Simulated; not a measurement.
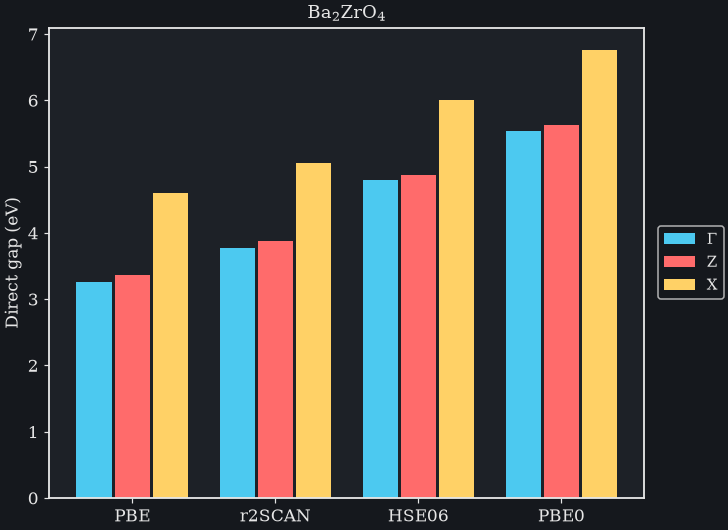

Direct gap at each named k point, by several methods on one cell of Ba2ZrO4, space group I4/mmm (No. 139), 7 atoms in the primitive cell, relaxed with r2SCAN; a = 4.196 Å, c = 13.474 Å (tetragonal axes). All runs are without spin-orbit coupling and carry no moments. In reduced coordinates of the cell that was run, Z is (0.5, 0.5, −0.5) and X is (0, 0, 0.5). The smallest gap is indirect or lies off these points.

Does PBE0 open these direct gaps by one amount over PBE?

The shifts are +2.28 eV at Γ, +2.25 eV at Z and +2.16 eV at X, and at points that aren't plotted +2.40 eV (N), +2.19 eV (P), +2.35 eV (Σ) and +2.16 eV (Y): over the named points that both runs hold, a spread of 0.24 eV on a mean of 2.26 eV, so one shift describes them only roughly.

How do the methods rank at Γ?

From low to high: PBE 3.26, r2SCAN 3.77, HSE06 4.79, PBE0 5.54 eV.

| method | program | Γ (eV) | Z (eV) | X (eV) |
| --- | --- | --- | --- | --- |
| PBE | unnamed code | 3.26 | 3.37 | 4.60 |
| r2SCAN | unnamed code | 3.77 | 3.88 | 5.06 |
| HSE06 | unnamed code | 4.79 | 4.87 | 6.01 |
| PBE0 | unnamed code | 5.54 | 5.62 | 6.76 |

Settings. PBE: built-in PAW set, 8×8×8 k mesh, 420 eV cutoff, Fermi-Dirac smearing of 0.02 eV. r2SCAN: built-in PAW set, 8×8×8 k mesh, 500 eV cutoff, fixed occupations. HSE06: built-in PAW set, 6×6×6 k mesh, 420 eV cutoff, fixed occupations. PBE0: built-in PAW set, 6×6×6 k mesh, 420 eV cutoff, fixed occupations.

r2SCAN, HSE06 and PBE0: the PAW data sets were made with another functional. LDA, GGA and most meta-GGA functionals understate gaps. Over all k points computed the smallest gap is 3.12 eV in PBE, 3.62 eV in r2SCAN, 4.61 eV in HSE06 and 5.36 eV in PBE0, from the valence top at a point off the named ones to the conduction bottom at Γ. In reduced coordinates of the cell that was run, N is (0, 0.5, 0), P is (0.25, 0.25, 0.25), Σ is (−0.274, 0.274, 0.274) and Y is (−0.048, 0.048, 0.5).

Wall time of the runs with 7 atoms in the input: PBE band structure, 10 s on 2 threads; r2SCAN single point, 18 s on 2 threads; PBE0 single point, 3.5 min on one NVIDIA H100 GPU, with 2 threads; HSE06 single point, 3.6 min on one NVIDIA H100 GPU, with 2 threads. They ran on 2 threads of AMD EPYC 7R13 (Zen 3), plus one NVIDIA H100 GPU for 2 of the runs. Each time covers all that its run computed. The hosts were shared, and the program was a development build.
